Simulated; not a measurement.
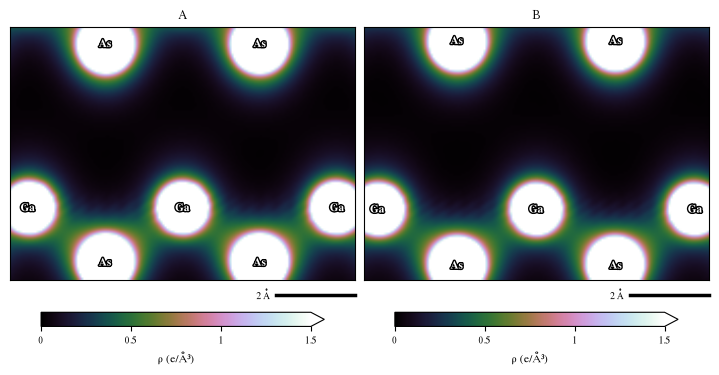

GaAs. The valence charge density (pseudo) of two cells that differ in size, on the (11̄0) plane of each (indices in the axes of the calculation cell), at one length scale and on one colour scale; one has 21.2 and the other 23.0 Å³ an atom.

Method: Kohn-Sham DFT of a periodic cell, PBE, built-in PAW small core.

Core electrons are frozen (PAW), and the valence fields are smoothed inside the atomic spheres.

The larger cell:

```
As Ga
1.0
     0.00000    2.84557    2.84557
     2.84557    0.00000    2.84557
     2.84557    2.84557    0.00000
As Ga
1 1
Cartesian
  4.2684 4.2684 4.2684
  0.0000 0.0000 0.0000
```

The smaller cell: a = 3.916 Å, b = 3.916 Å, c = 3.916 Å, α = 60.00°, β = 60.00°, γ = 60.00°.

### Which is the denser cell? Describe the effect of the change.

Panel A is the smaller cell, by 8 % in volume. From the larger cell to the smaller, the shortest Ga–As contact goes from 2.46 to 2.40 Å, and the density at its midpoint from 0.49 to 0.54 e/Å³; the pressure goes from 1.8 to 9 GPa; the Kohn–Sham gap goes from 0.37 eV to 0.99 eV.

Two timed runs behind this (PBE single point; inputs of 2 atoms) took 0.55 s of wall time each, on 2 threads of AMD EPYC 9R45 (Zen 5). Launch command: `dft run input.yaml --threads 2 --pin off --max-ram 5120MiB --backend cpu --events-out ev --progress --plain --runs-dir out`. The hosts were shared with other jobs. The program was a development build.
